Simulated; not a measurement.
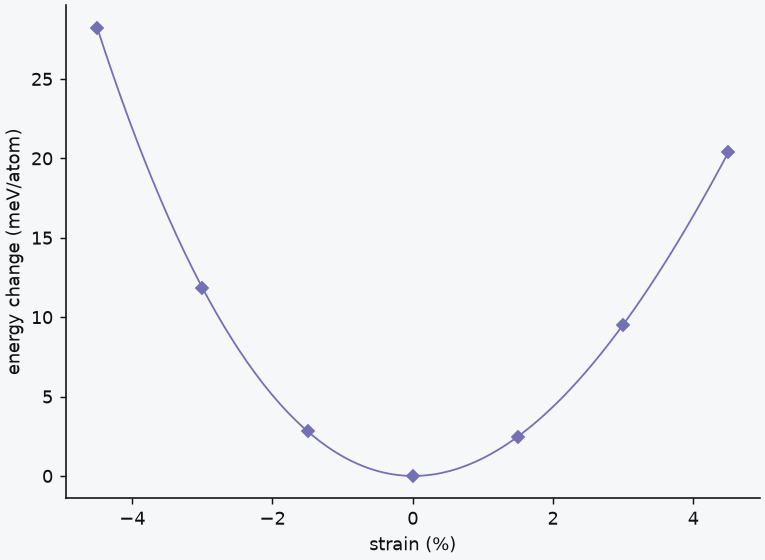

The picture above shows the energy change against strain for SrTiO₃, space group Pm-3m (No. 221).

Starting cell:
```
CELL_PARAMETERS angstrom
3.94713 0.00000 0.00000
0.00000 3.94713 0.00000
0.00000 0.00000 3.94713
ATOMIC_POSITIONS crystal
Sr 0.00000 0.00000 0.00000
Ti 0.50000 0.50000 0.50000
O 0.50000 0.00000 0.50000
O 0.50000 0.50000 0.00000
O 0.00000 0.50000 0.50000
```

Method: energy, stress and cell of a relaxed crystal along a series of strains, atoms and what the cell freedom names relaxed within the symmetry; stress is positive in compression; plane waves with PAW datasets, Γ-centred k mesh; energies extrapolated to zero smearing. Level: PBE+U, no spin polarisation. Hubbard U_eff: Ti d 4 eV.

wave cutoff 420 eV; k mesh 8×8×8; occupations Gaussian; smearing width 0.02 eV; strain kind stretch along c with a and b held; cell freedom cell held, only c stretched.

From this curve and the settings, what does the calculation give for the band gap, c/a and stress xx at the same points?

The band gap stays open and runs from 2.379 eV at strain −4.5 % to 2.134 eV at 4.5 %. The c/a rises from 0.955 at strain −4.5 % to 1.045 at 4.5 %. The stress xx falls from 4.95 GPa at strain −4.5 % to −3.97 GPa at 4.5 %, and changes sign near 0.0 %.

| strain (%) | band gap (eV) | c/a | stress xx (GPa) |
| --- | --- | --- | --- |
| −4.5 | 2.379 | 0.955 | 4.95 |
| −3.0 | 2.349 | 0.970 | 3.19 |
| −1.5 | 2.322 | 0.985 | 1.54 |
| 0.0 | 2.298 | 1.000 | 0.01 |
| 1.5 | 2.241 | 1.015 | −1.42 |
| 3.0 | 2.186 | 1.030 | −2.74 |
| 4.5 | 2.134 | 1.045 | −3.97 |

Timing: 7 timed runs behind this (PBE+U single point; inputs of 5 atoms) took 5.1 to 11 s of wall time each (median 9.5 s), on one thread of Arm Neoverse V2. Launch command: `dft run input.yaml --threads 1 --pin off --max-ram 2560MiB --backend cpu --events-out ev --progress --plain --runs-dir out`. The hosts were shared, so the times are rough. The program was a development build.
